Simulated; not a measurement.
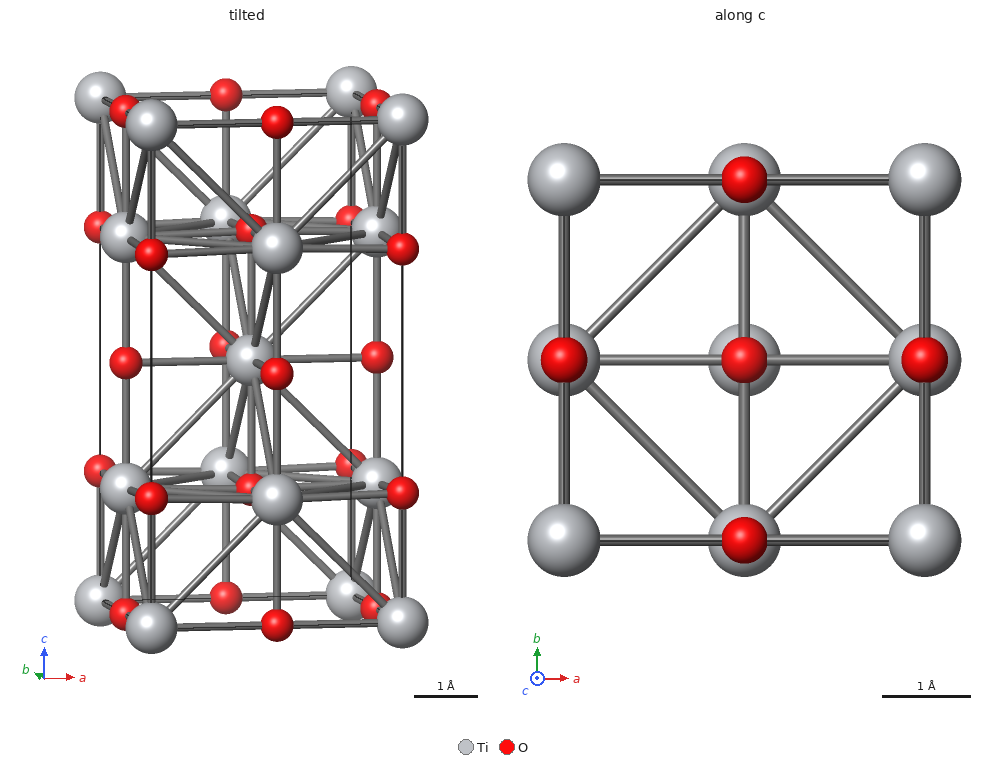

An orthographic ball-and-stick view of the structure, slightly off an axis and along the c axis. Thin lines show the conventional unit cell, with boundary atoms drawn in all their periodic places. Cell: a = 4.10 Å, b = 4.10 Å, c = 8.10 Å, α = 90.00°, β = 90.00°, γ = 90.00°.

Its origin is a structure listed in the Materials Project. Earlier steps of the study may have refined or changed the cell and positions. A calculation with the program used it as input.

Q: What is this?

A: Formula: Ti₃O₄. Its lattice is body-centred tetragonal, its space group I4/mmm (No. 139). The cell comprises 2 formula units: 6 Ti, 8 O. Coordination numbers (contacts within bonding distance): Ti 14 and O 4 to 5 (mean 4.5).

Results below were computed with an electronic-structure code, DFT PBEsol, scalar-relativistic, plane waves, PAW; the settings were wavefunction cutoff 420 eV, k-points about 0.18 Å⁻¹ apart, Gaussian smearing of 0.1 eV, no spin polarisation.

Q: What does the calculation say: metal or gapped?

A: No gap: in this calculation bands cross the Fermi level.

Q: Predict the Bader charges.

A: Ti +1.73 to +1.77 e; O -1.36 to -1.28 e.

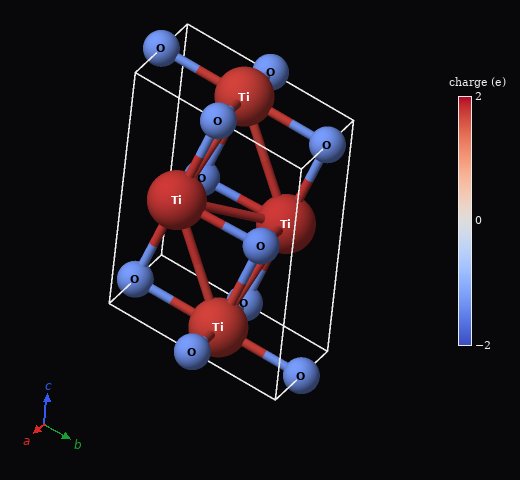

The atoms coloured by those charges. The run's cell of 7 atoms is drawn in a reduced setting, so axes and origin can differ from the first picture.

Q: Has the structure come to rest?

A: Yes. All forces vanish to within 0.01 eV/Å. The pressure is 0.0 GPa, close to zero.

Run time: the PBEsol single point behind this (7 atoms in its input) took 70 s of wall time on 2 threads of Intel Xeon Platinum 8488C (Sapphire Rapids), with a peak memory of 1.1 GiB. The command was `dft run input.yaml --threads 2 --pin off --max-ram 5120MiB --backend cpu --events-out ev --progress --plain --runs-dir out`. The host was shared, so the time is rough. The program was a development build.
